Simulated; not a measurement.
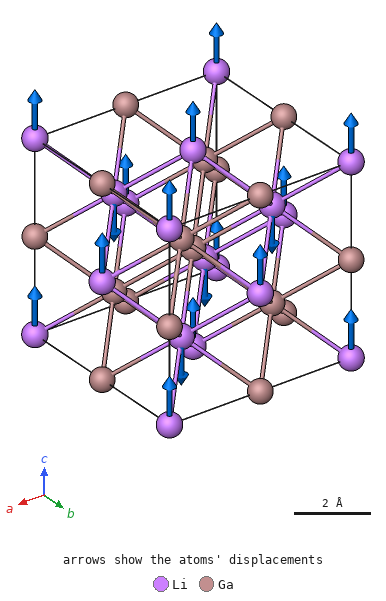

Normal modes of a crystal of LiGa at 0.98 times its rest volume, space group Fd-3m (No. 227), at the zone centre. The optical levels lie at 188 (×3), 268 (×3), 384 (×3) cm⁻¹. One mode is drawn. The blue arrows give the relative displacements of the atoms. The picture is a ball-and-stick view of the conventional cell (4 times the calculation's cell), seen from a free direction. Lengths and directions refer to the drawn axes.

Level of theory: DFT LDA, scalar-relativistic, plane waves, PAW. Set-up: plane-wave cutoff 420 eV; k-point mesh 12 × 12 × 12; occupations fermi dirac; smearing width 0.15 eV; no spin polarisation.

The frequencies depend somewhat on the k-mesh and the smearing.

> To which level does it belong?

The level at 384 cm⁻¹. This is the T₂g mode (triply degenerate; one member of the set is drawn), the highest optical level, Raman-active by symmetry. The Ga atoms hardly move; atoms of one kind move against one another, with no net shift of their sublattice; the kinetic energy is shared as Li 98 %, Ga 2 %.

Run time: the LDA phonon run behind this took 56 s on one thread of Arm Neoverse V2, with a peak memory of 0.88 GiB. Command: `dft run input.yaml --threads 1 --pin off --max-ram 3072MiB --backend cpu --events-out ev --progress --plain --runs-dir out`. The host was shared, and the program was a development build.
